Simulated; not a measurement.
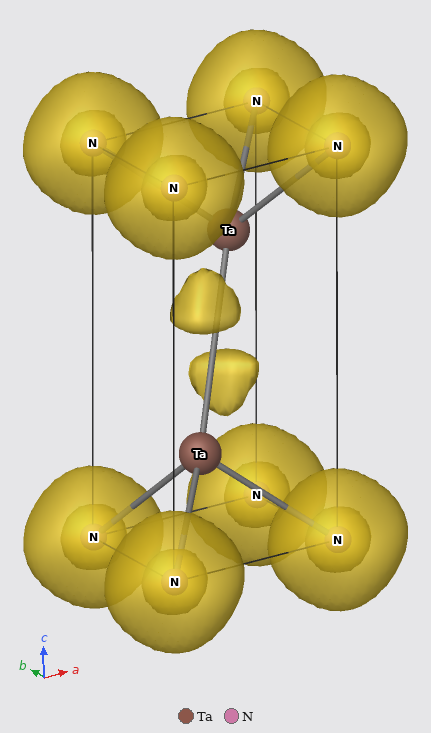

Figure. Ta2N. Isosurface of the ELF at 0.65 (yellow), seen slightly off an axis. Core shells and regions of very low density are left out. Sticks mark near contacts.

Space group P1; a structure from a database of computed crystals, not necessarily the ambient phase; changed on purpose from its base cell (all atoms moved at random, sigma 0.02 A a component, cell strained at random, sigma 0.03); not relaxed (largest force 1.0 eV/Å); computed pressure about 8 GPa in this cell; computed without spin polarisation.

All numbers below come from an electronic-structure code, DFT PBE, scalar-relativistic, plane waves, PAW.

In a PAW calculation such maps are meaningful between the atoms, not at the nuclei.

```yaml
crystal:
  lattice:
    - [-2.91385, -0.06778, -0.06661]
    - [-1.39822, 2.70052, -0.00596]
    - [-0.10485, -0.04970, -5.01399]
  atoms:
    - { symbol: Ta, position: [0.32728, 0.33242, 0.25322] }
    - { symbol: Ta, position: [0.66662, 0.66560, 0.74713] }
    - { symbol: N, position: [0.00610, 0.00198, 0.99964] }
```

Describe the localisation domains.

At this value the surface marks out one region wrapped around N (its valence shell) and two pockets between the atoms, centred on no nucleus (multi-centre or interstitial), counted in one cell of 3 atoms. Regions shared between cells count once.

Values along some short contacts:
Ta–N (2.10 Å): the ELF peaks at about 0.80 in the valence shell of N, 0.6 Å from its nucleus, and drops to about 0.20 between the two atoms (no localised pair shows between them). Ta–Ta (2.92 Å): the ELF is about 0.30 at the midpoint; no localised pair shows between them.

Metal or insulator at this level of theory?

It has no gap at the Fermi level in this calculation; for some compounds with open d or f shells that is a failure of the functional, or of the magnetic order tried, and not a property.

The PBE single point behind this (3 atoms in its input) took 30 s (wall time) on 2 threads of Arm Neoverse V1, with a peak memory of 0.67 GiB. Command: `dft run input.yaml --threads 2 --pin off --max-ram 5120MiB --backend cpu --events-out ev --progress --plain --runs-dir out`. The host was shared with other jobs. The program was a development build.
